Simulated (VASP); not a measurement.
```
Ti
1.0
     1.47500    2.55477    0.00000
    -4.42500    2.55477    0.00000
     0.00000    0.00000    4.68000
Ti
4
Direct
  0.00000 0.82699 0.74988
  0.50000 0.32699 0.74988
  0.49892 0.67409 0.25012
  0.99892 0.17409 0.25012
```

Space group Cmcm (the symbol depends on the tolerance); changed on purpose from its base cell (atoms moved at random by about 0.05 A).

Method: Kohn-Sham DFT of a periodic cell, PBE, VASP PAW PBE potentials, recommended in VASP 6.6.1.

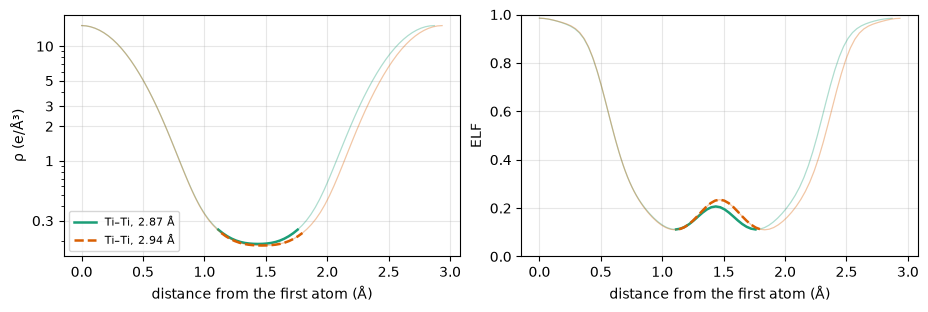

Ti. Valence electron density and electron localisation function along straight lines between neighbouring atoms. Thin, pale parts lie inside the atomic spheres.

Core electrons are frozen (PAW), and the valence fields are smoothed inside the atomic spheres.

### Compare the contacts.

Ti–Ti (2.87 Å): ρ is about 0.19 e/Å³ halfway; the ELF is about 0.20 at the midpoint: no shared electron pair shows on this line.
Ti–Ti (2.94 Å): ρ at the midpoint is about 0.18 e/Å³; the ELF is about 0.25 at the midpoint (no localised pair shows between them).

The PBE single point behind this (2 atoms in its input) took 2.8 min on one MPI rank of Intel Xeon Platinum 8488C (Sapphire Rapids). Command: `mpirun -np 1 vasp_std > vasp.out`. The host was shared, so the time is rough.
